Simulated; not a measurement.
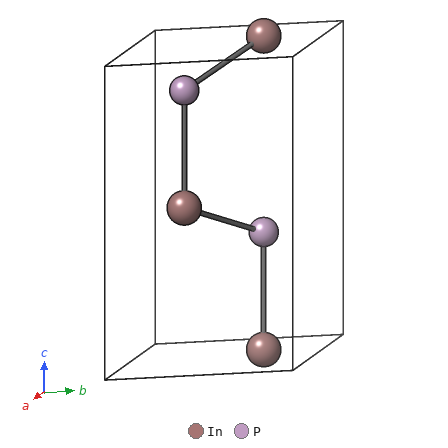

System: substitution (removed In, added P) in InP. The picture shows the cell.

The given structure:
```xyz
4
Lattice="4.2063 0.0000 0.0000 -2.1031 3.6427 0.0000 0.0000 0.0000 6.9051" Properties=species:S:1:pos:R:3 pbc="T T T"
In    2.1032    1.2142    3.4539
In    0.0000    2.4285    0.0014
P     2.1032    1.2142    6.0406
P     0.0000    2.4285    2.5880
```

Method: charge states of a point defect in a periodic supercell, each relaxed, energies over the elements' standard states with the Fermi level at the host's valence band top, point-charge and potential alignment terms added, no band filling term, levels over that top; plane waves with PAW datasets; energies extrapolated to zero smearing. Level: PBE, allowed.

| setting | value |
| --- | --- |
| host atoms in supercell | 48 |
| wave cutoff | 420 eV |
| k mesh | 2×2×2 |
| occupations | Gaussian |
| smearing width | 0.01 eV |
| k shift | (0.5, 0.5, 0.5) (mesh steps) |
| start displacement | 0 Å |
| defect kind | substitution |
| removed element | In |
| added element | P |
| defect place | (0.6667, 0.3333, 0.5002) (fraction of the host cell vector) |
| host gap | 0.501 eV |
| static dielectric xx yy zz | (13.9, 13.9, 14.91) |

Predict the formation energy of each charge state against the Fermi level.

The stable charge changes at 0.43 eV (+2/+1) above the valence band top. Of the charges run, the lowest is +2 at the valence band top, +2 at mid-gap and +1 at the conduction band bottom, 0.50 eV higher. With the Fermi level at mid-gap the formation energy is 1.8 eV against the elements' standard states.

| charge | formation energy with the Fermi level at the valence band top (eV) |
| --- | --- |
| +2 | 1.25 |
| +1 | 1.68 |
| 0 | 2.25 |

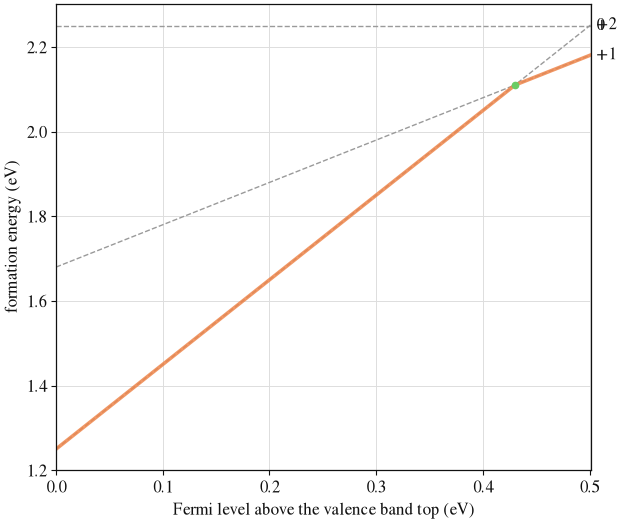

The thick line follows the lowest charge state; the axis spans the host's computed gap.

Keep in mind: a crossing between the sampled k points may be missed; charged cell in a neutralising background; coarse k mesh; small supercell; symmetry that the supercell leaves at the site kept.

Wall-clock times with 48 atoms in the input: PBE single point, 33 s; PBE relaxation (3 runs), 3.6 to 11 min each. They ran on 4 threads of Arm Neoverse V1. Launch command: `dft run input.yaml --threads 4 --pin off --max-ram 6144MiB --backend cpu --events-out ev --progress --plain --runs-dir out`. Each time covers all that its run computed. The machines were shared, so the times are rough. The program was a development build.
